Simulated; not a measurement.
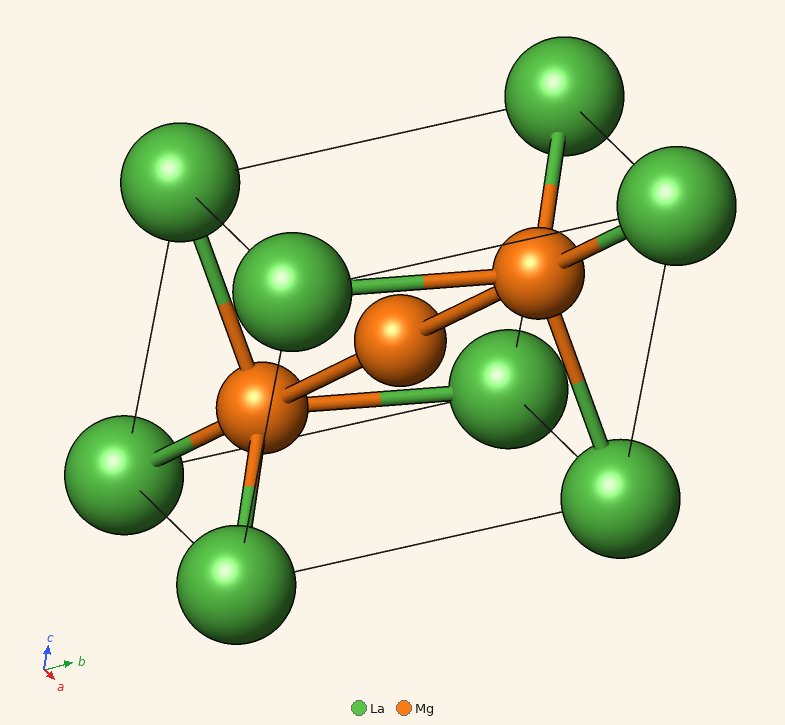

Structure drawing (ball-and-stick), viewed slightly off an axis. The simulation cell is outlined; an atom on or near a face, edge or corner is repeated at each equivalent position.

```
CELL_PARAMETERS angstrom
0.00000 3.72238 3.72238
3.72238 0.00000 3.72238
3.72238 3.72238 0.00000
ATOMIC_POSITIONS crystal
La 0.00000 0.00000 0.00000
Mg 0.50000 0.50000 0.50000
Mg 0.25000 0.25000 0.25000
Mg 0.75000 0.75000 0.75000
```

Results below were computed with DFT, PAW plane waves, PBE; the settings were an energy cutoff of 420 eV, an 8×8×8 mesh of k-points, Fermi-Dirac smearing of 0.1 eV, no spin polarisation.

### What net charge does each kind of atom have (Bader)?

La +0.34 e; Mg -0.50 to +0.66 e.

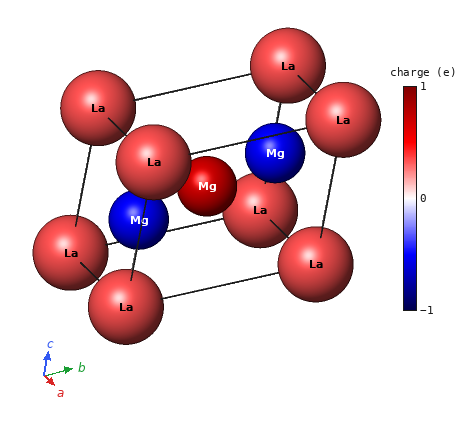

The atoms coloured by those charges.

The model is a structure as deposited in the Crystallography Open Database, scaled to 98.1 % of the listed volume; its atoms and cell weren't optimised. It was run through an electronic-structure code as a DFT input.

Timing: the run behind this (4 atoms in its input) needed 32 s (wall time) on one thread (processor not recorded). The program was a development build.
